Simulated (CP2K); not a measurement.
# Energy of NbTe₂ along an even scaling of the cell

System: NbTe₂ (3 atoms in the cell).
Method: Kohn-Sham DFT of a periodic cell, PBEsol, GTH-PBE with UZH-TZVP basis, no spin polarisation (CP2K 2026.2).

The 6 runs differ only in the geometry, by an even scaling of the cell at fixed fractional positions. The structure derives from a Materials Project entry.

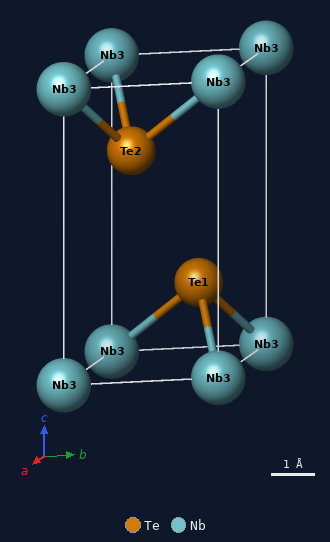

Figure 1. The structure of run 4 (ball-and-stick view of the cell of the calculation, seen slightly off an axis; atoms are numbered from 1 in the order of the input). An atom can appear more than once, as a periodic image.

**Input of run 4**
```
&GLOBAL
  PROJECT nbte2_eos
  RUN_TYPE ENERGY_FORCE
  PRINT_LEVEL LOW
&END GLOBAL
&FORCE_EVAL
  METHOD QS
  STRESS_TENSOR ANALYTICAL
  &DFT
    BASIS_SET_FILE_NAME BASIS_MOLOPT_UZH
    POTENTIAL_FILE_NAME POTENTIAL_UZH
    WFN_RESTART_FILE_NAME previous-RESTART.kp
    &MGRID
      CUTOFF 450
      REL_CUTOFF 60
      NGRIDS 5
    &END MGRID
    &QS
      METHOD GPW
      EPS_DEFAULT 1.0E-10
    &END QS
    &KPOINTS
      SCHEME MONKHORST-PACK 8 8 4
      GAMMA_CENTERED T
      SYMMETRY T
      SYMMETRY_BACKEND SPGLIB
    &END KPOINTS
    &SCF
      SCF_GUESS RESTART
      EPS_SCF 1.0E-6
      MAX_SCF 100
      ADDED_MOS 15
      CHOLESKY OFF
      EPS_EIGVAL 1.0E-7
      &DIAGONALIZATION ON
        ALGORITHM STANDARD
      &END DIAGONALIZATION
      &MIXING ON
        METHOD BROYDEN_MIXING
        ALPHA 0.4
        BETA 1.5
        NBUFFER 8
      &END MIXING
      &SMEAR ON
        METHOD FERMI_DIRAC
        ELECTRONIC_TEMPERATURE [K] 580.226
      &END SMEAR
    &END SCF
    &XC
      &XC_FUNCTIONAL
        &GGA_X_PBE_SOL
        &END GGA_X_PBE_SOL
        &GGA_C_PBE_SOL
        &END GGA_C_PBE_SOL
      &END XC_FUNCTIONAL
    &END XC
    &PRINT
      &KPOINTS ON
      &END KPOINTS
      &MULLIKEN ON
      &END MULLIKEN
      &MO ON
        ENERGIES T
        OCCUPATION_NUMBERS T
        &EACH
          QS_SCF 0
        &END EACH
        ADD_LAST NUMERIC
      &END MO
    &END PRINT
  &END DFT
  &SUBSYS
    &CELL
      A 3.7451036323 0.0000000000 0.0000000000
      B -1.8725518161 3.2433548854 0.0000000000
      C 0.0000000000 0.0000000000 7.1956073611
      PERIODIC XYZ
    &END CELL
    &COORD
      SCALED
      Te  0.3333333333 0.6666666667 0.2543677700
      Te  0.6666666667 0.3333333333 0.7456322300
      Nb  0.0000000000 0.0000000000 0.0000000000
    &END COORD
    &KIND Te
      BASIS_SET TZVP-MOLOPT-PBE-GTH-q6
      POTENTIAL GTH-PBE-q6
    &END KIND
    &KIND Nb
      BASIS_SET TZVP-MOLOPT-PBE-GTH-q13
      POTENTIAL GTH-PBE-q13
    &END KIND
    &PRINT
      &ATOMIC_COORDINATES ON
      &END ATOMIC_COORDINATES
      &CELL ON
      &END CELL
    &END PRINT
  &END SUBSYS
  &PRINT
    &FORCES ON
    &END FORCES
    &STRESS_TENSOR ON
    &END STRESS_TENSOR
  &END PRINT
&END FORCE_EVAL
```

Command:
```bash
OMP_NUM_THREADS=1 cp2k.psmp -i nbte2_eos.inp -o nbte2_eos.out
```

Lattice vectors (Å) and fractional positions of run 4:
```
   3.745104    0.000000    0.000000
  -1.872552    3.243355    0.000000
   0.000000    0.000000    7.195607
Te  0.333333  0.666667  0.254368
Te  0.666667  0.333333  0.745632
Nb  0.000000  0.000000  0.000000
```

Run 2 differs from it as follows:
```diff
-      A 3.7451036323 0.0000000000 0.0000000000
-      B -1.8725518161 3.2433548854 0.0000000000
-      C 0.0000000000 0.0000000000 7.1956073611
+      A 3.6701813738 0.0000000000 0.0000000000
+      B -1.8350906868 3.1784703062 0.0000000000
+      C 0.0000000000 0.0000000000 7.0516564300
```

**Results, with one run withheld**

| run | volume per atom (Å³) | free energy per atom, from the lowest run given (meV) | pressure (GPa) |
| --- | --- | --- | --- |
| 1 | 26.849 | 14.67 | 4.02 |
| 2 | 27.421 | ? | ? |
| 3 | 27.992 | 0.00 | 0.23 |
| 4 | 29.134 | 9.58 | −2.81 |
| 5 | 29.706 | 21.92 | −4.09 |
| 6 | 30.277 | 38.61 | −5.25 |

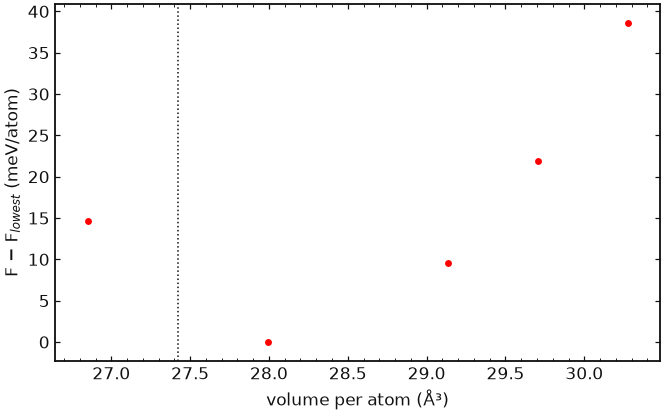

Figure 2. Free energy per atom of the runs given; the dotted line marks run 2.

Estimate the energy of run 2 from the others.

A cubic polynomial in V^(−2/3) (the Birch–Murnaghan form), fitted to the 5 runs given, misses them by at most 0.01 meV per atom. With x = V^(−2/3) − 0.10656 Å⁻², it reads F = 3.9479 − 4679.8 x + 1.3635e+06 x² + 2.6371e+06 x³ (meV per atom). At run 2 it gives 3.95 meV per atom, and the run itself gives 3.96. The slope of the fit gives a pressure −dF/dV of 2.02 GPa there, and the run prints 2.02 GPa. The fit has its minimum at 28.071 Å³ per atom, where V d²F/dV² gives 81.9 GPa. Cell shape and fractional positions are held, so this is the stiffness under even scaling; the relaxed bulk modulus wasn't computed and can be far lower in a crystal of layers, chains or molecules like this one.

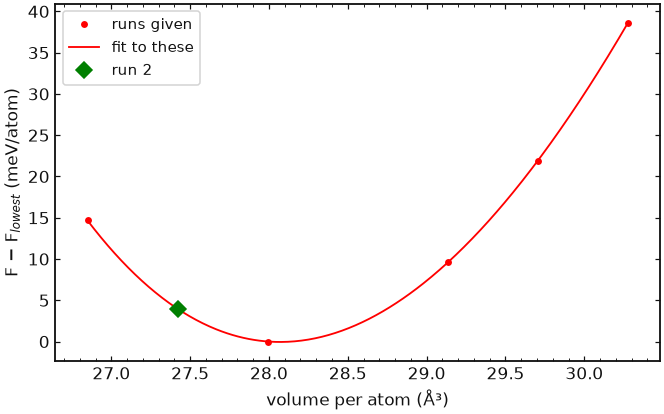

Figure 3. The fit and the withheld run.

**Some lines of the output (run 2)**
```
[...]
 CELL| Volume [angstrom^3]:                                            82.261539
 CELL_REF| Volume [angstrom^3]:                                        82.261539
                        Smear method:                                FERMI_DIRAC
  Step     Update method      Time    Convergence         Total energy    Change
  Fermi energy:                                                 0.26296041039229
  Total energy:                                               -72.88832464010098
  Total energy (extrapolated to T->0):                        -72.88799062889346
 MO| E(Fermi):            0.262960 a.u.          7.155517 eV
```

Time and hardware: 6 timed runs behind this (PBEsol single point; inputs of 3 atoms) needed 34 to 38 s of wall time each (median 35 s), on one thread of Arm Neoverse N1. The hosts were shared, so the times are rough.
